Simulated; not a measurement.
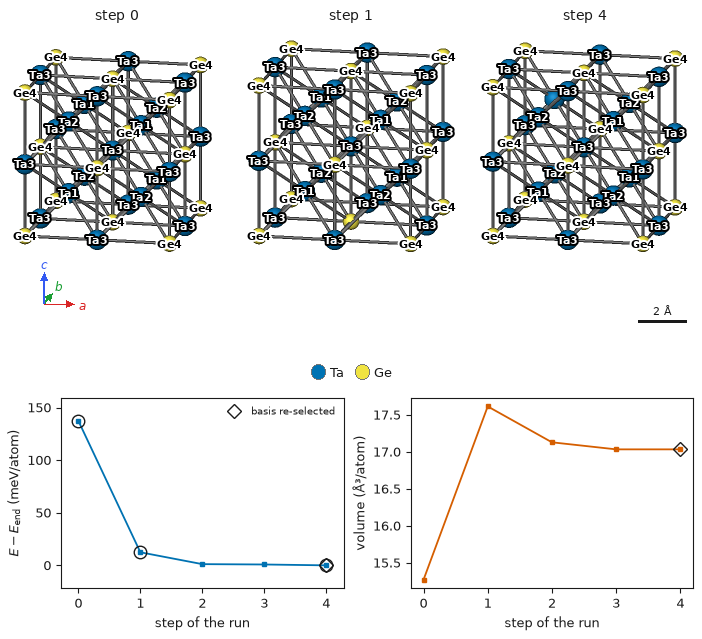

Frames of a relaxation of solid Ta₃Ge (a generated structure, set up in Fm-3m) (coarse preliminary run), marked on the history of the run. Style: ball-and-stick. Shown: the conventional cell (4 times the calculation's cell), slightly off an axis. Lengths and directions refer to the drawn axes.

Case: Ru → Ge on all its sites, cell and atoms relaxed.

Method: DFT r2SCAN, scalar-relativistic, plane waves, PAW.

The input:
```yaml
crystal:
  lattice:
    - [0.0, 3.1257709893, 3.1257709893]
    - [3.1257709893, 0.0, 3.1257709893]
    - [3.1257709893, 3.1257709893, 0.0]
  atoms:
    - { symbol: Ta, position: [0.25, 0.25, 0.25] }
    - { symbol: Ta, position: [0.75, 0.75, 0.75] }
    - { symbol: Ta, position: [0.5, 0.5, 0.5] }
    - { symbol: Ge, position: [0.0, 0.0, 0.0] }
basis:
  ecutwfc: 500
kpoints:
  mp_grid: { grid: [6, 6, 6] }
hamiltonian:
  xc: r2scan
scf:
  occupations: { method: gaussian, width: 0.1 }
output:
  forces: true
  stress: true
  eigenvalues: true
relax:
  adjacent_minimum: "off"
  f_tol: 0.05
  max_steps: 60
  cell: { stress_tol: 0.5 }
```

Command:
```bash
dft run input.yaml --threads 1 --pin off --max-ram 2560MiB --backend cpu --events-out ev --progress --plain --runs-dir out
```

Describe the path.

The atoms keep their places relative to the cell (all moves are under 0.005 Å). The volume changes by +11.5 %, with a = b = c 6.252 → 6.483 Å (+3.7 %). Among the contacts that change: Ta1–Ta2 3.126 → 3.242 Å, Ta3–Ge4 3.126 → 3.242 Å, Ta1–Ge4 2.707 → 2.807 Å, Ta1–Ta3 2.707 → 2.807 Å. The space group stays Fm-3m (No. 225). After 3 accepted moves (4 points after the start) the energy has fallen by 137 meV per atom. All forces vanish by symmetry, so only the cell relaxes. Pressure: 27.22 GPa at the start and 0.09 GPa at the end. At 1 point the geometry stayed and the basis and grid were re-selected for the new cell (energy shift of 0.8 meV per atom at most each time). The run took 26 s on 1 thread of Intel(R) Xeon(R) Platinum 8175M CPU @ 2.50GHz (Skylake/Cascade Lake), on a shared host, peak memory 0.61 GiB. Energy changes below include the shifts from bases selected anew. From step 0 to 1: volume +15.3 %, energy −125 meV per atom. From step 1 to 4: volume −3.3 %, energy −12.4 meV per atom.

```tsv
step	E − E(0), meV/atom	pressure, GPa	volume, Å³/atom	note
0	0.00	27.22	15.270	
1	-124.91	-6.16	17.614	
2	-136.18	-1.04	17.129	
3	-136.51	0.06	17.033	
4	-137.33	0.09	17.033	same geometry, new basis
```
